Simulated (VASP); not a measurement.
**Energy of AlCo along an even scaling of the cell**

System: AlCo (Pm-3m, 2 atoms in the cell).
Method: Kohn-Sham DFT of a periodic cell, PBEsol, VASP PAW PBE potentials, recommended, spin-polarised (VASP 6.6.1).

The 7 runs differ only in the geometry, by an even scaling of the cell at fixed fractional positions. The structure derives from a Materials Project entry.

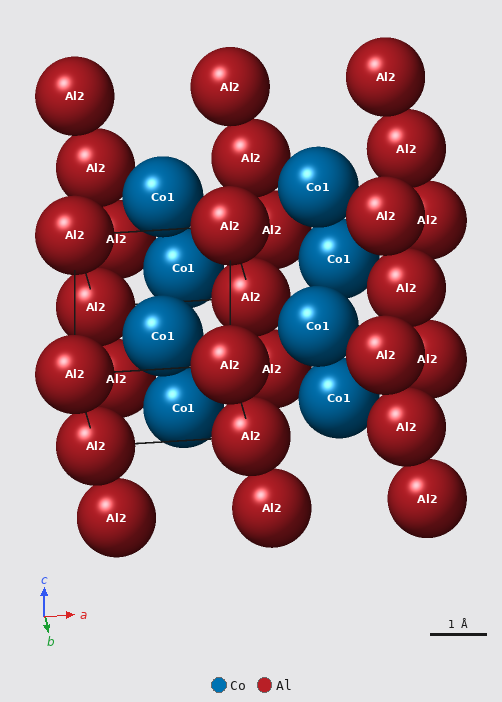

Figure 1. The structure of run 4 (spheres-only view of the cell of the calculation, repeated 2 × 2 × 2, seen at an oblique angle; atoms are numbered from 1 in the order of the input).

### INCAR of run 4
```
  PREC = Accurate
  ENCUT = 520
  EDIFF = 1E-7
  ISMEAR = -1
  SIGMA = 0.05
  LREAL = F
  LASPH = T
  NELM = 120
  ALGO = Normal
  ISIF = 2
  LWAVE = F
  LCHARG = T
  ISPIN = 2
  MAGMOM = 2 0
  LORBIT = 11
  LMAXMIX = 4
  GGA = PS
  LELF = T
  LVHAR = T
  NBANDS = 17
```

### KPOINTS of run 4
```
regular mesh
0
Gamma
  9 9 9
```

### POSCAR of run 4
```
AlCo
1.0
    2.8194032100      0.0000000000      0.0000000000
    0.0000000000      2.8194032100      0.0000000000
    0.0000000000      0.0000000000      2.8194032100
Co Al
1 1
Direct
    0.5000000000      0.5000000000      0.5000000000
    0.0000000000      0.0000000000      0.0000000000
```

Command:
```bash
cat potpaw_PBE.64/Co/POTCAR potpaw_PBE.64/Al/POTCAR > POTCAR
mpirun -np 1 vasp_std > vasp.out
```

Run 2 has the same physical settings and fractional positions; its lattice vectors (Å) are:
```
   2.781298    0.000000    0.000000
   0.000000    2.781298    0.000000
   0.000000    0.000000    2.781298
```

### Results, with one run withheld

```csv
run,volume per atom (Å³),"free energy per atom, from the lowest run given (meV)",pressure (GPa)
1,10.533,30.72,14.64
2,10.758,?,?
3,10.982,3.89,4.89
4,11.206,0.00,0.74
5,11.430,1.62,−2.99
6,11.654,8.21,−6.34
7,11.878,19.25,−9.34
```

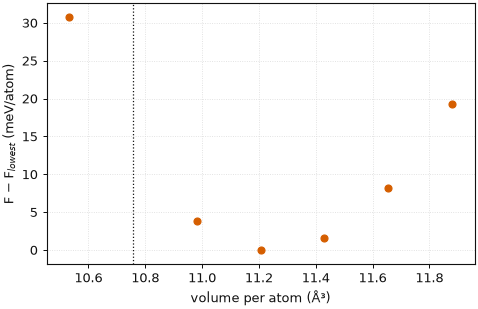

Figure 2. Free energy per atom of the runs given; the dotted line marks run 2.

What should run 2 give?

A cubic polynomial in V^(−2/3) (the Birch–Murnaghan form), fitted to the 6 runs given, misses them by at most 0.01 meV per atom. With x = V^(−2/3) − 0.19899 Å⁻², it reads F = −0.078165 − 153.83 x + 3.851e+05 x² + 2.0055e+05 x³ (meV per atom). At run 2 it gives 13.87 meV per atom, and the run itself gives 13.90. The slope of the fit gives a pressure −dF/dV of 9.48 GPa there, and the run prints 9.51 GPa. The fit has its minimum at 11.249 Å³ per atom, where V d²F/dV² gives 194 GPa: the bulk modulus at this level, since symmetry fixes the shape and the positions.

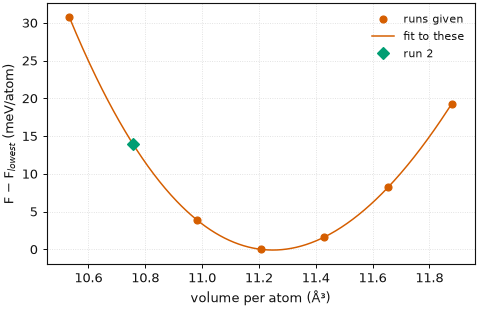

Figure 3. The fit and the withheld run.

### OSZICAR and lines of OUTCAR (run 2)
```
N       E                     dE             d eps       ncg     rms          rms(c)
DAV:   1     0.362149899403E+02    0.36215E+02   -0.49110E+03  2452   0.752E+02
DAV:   2    -0.124600916985E+02   -0.48675E+02   -0.43485E+02  2681   0.152E+02
DAV:   3    -0.144830119177E+02   -0.20229E+01   -0.19883E+01  2896   0.325E+01
DAV:   4    -0.145132855060E+02   -0.30274E-01   -0.30253E-01  2879   0.356E+00
DAV:   5    -0.145141719599E+02   -0.88645E-03   -0.88640E-03  2976   0.653E-01    0.151E+01
DAV:   6    -0.170527180776E+02   -0.25385E+01   -0.48042E+01  2665   0.762E+01    0.163E+01
DAV:   7    -0.131000097472E+02    0.39527E+01   -0.25453E+01  2721   0.483E+01    0.245E+00
DAV:   8    -0.130757318242E+02    0.24278E-01   -0.16013E-01  2894   0.262E+00    0.133E+00
DAV:   9    -0.130605499495E+02    0.15182E-01   -0.41385E-02  3004   0.143E+00    0.689E-01
DAV:  10    -0.130598086657E+02    0.74128E-03   -0.77225E-04  2673   0.215E-01    0.222E-01
DAV:  11    -0.130598634898E+02   -0.54824E-04   -0.30625E-04  3150   0.136E-01    0.131E-01
DAV:  12    -0.130598609522E+02    0.25376E-05   -0.18633E-04  3149   0.951E-02    0.359E-02
DAV:  13    -0.130598631413E+02   -0.21890E-05   -0.16882E-05  2957   0.300E-02    0.181E-02
DAV:  14    -0.130598621121E+02    0.10291E-05   -0.11497E-06  3070   0.101E-02    0.441E-03
DAV:  15    -0.130598620907E+02    0.21433E-07   -0.35634E-07  1401   0.466E-03
   1 F= -.13059862E+02 E0= -.13057952E+02  d E =-.382106E-02  mag=    -0.0000
[... from OUTCAR:]
  free energy    TOTEN  =       -13.05986209 eV
  energy without entropy =      -13.05604103  energy(sigma->0) =      -13.05795156
 E-fermi :  11.4505     XC(G=0): -12.7478     alpha+bet :-20.3487
  free  energy   TOTEN  =       -13.0598620907 eV
  energy  without entropy=      -13.0560410329  energy(sigma->0) =      -13.05795156
```

Wall time of the runs with 2 atoms in the input: PBEsol single point, 16 s; PBEsol equation of state (6 runs), 15 to 17 s each. They ran on one MPI rank of AMD EPYC 9R45 (Zen 5). The times give a sense of scale, and aren't a controlled comparison. The hosts were shared, so the times are rough.
